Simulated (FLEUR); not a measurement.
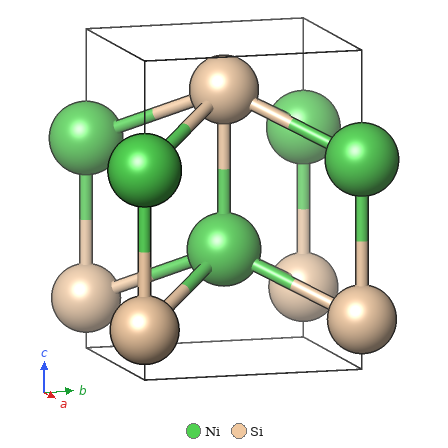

System: SiNi, space group Pmmn (No. 59). The picture shows the conventional cell.

Starting cell:
```
CELL_PARAMETERS angstrom
2.94277 0.00000 0.00000
0.00000 3.28033 0.00000
0.00000 0.00000 4.67745
ATOMIC_POSITIONS crystal
Ni 0.50000 0.50000 0.34250
Ni 0.00000 0.00000 0.65750
Si 0.50000 0.50000 0.84314
Si 0.00000 0.00000 0.15686
```

Computed with FLEUR MaX-R8.1 (later development tree): all-electron LAPW DFT, collinear spins; energies at scaled volumes of the given cell, shape and fractions fixed, counted from the fit's minimum, third-order Birch-Murnaghan fit. Level: PBEsol, collinear spin.

| setting | value |
| --- | --- |
| k mesh | 9×8×6 |
| occupations | Fermi–Dirac |
| smearing width | 0.05 eV |
| potentials | all electron |
| program settings | basis FLAPW, kmax 5.27 1/bohr |

Describe the result: the energy against volume. The volume takes the values 10.61, 10.84, 11.06, 11.29, 11.51, 11.74, 11.97 Å³/atom.

A third-order Birch–Murnaghan fit gives V0 = 11.30 Å³/atom, B0 = 202 GPa and B′ = 4.6. The energy is 29.58 meV/atom at volume 10.61 Å³/atom and 22.31 meV/atom at 11.97 Å³/atom; the lowest computed point is at volume 11.29 Å³/atom (0.00 meV/atom), in a single well.

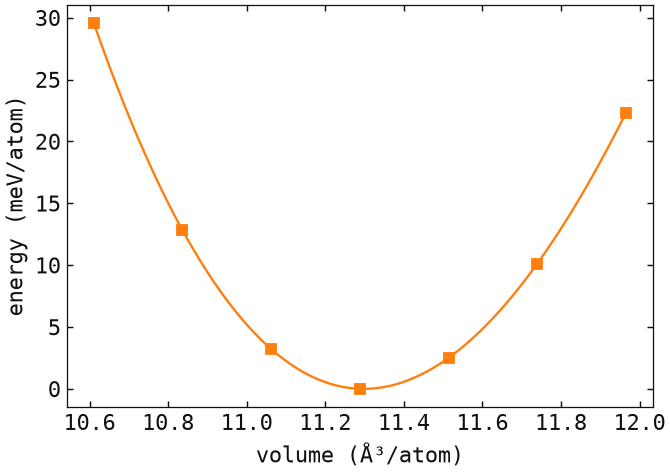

Keep in mind: the atomic fractions, and in a volume scan the shape, are frozen while scaling, which makes layered, chain and framework solids too stiff.
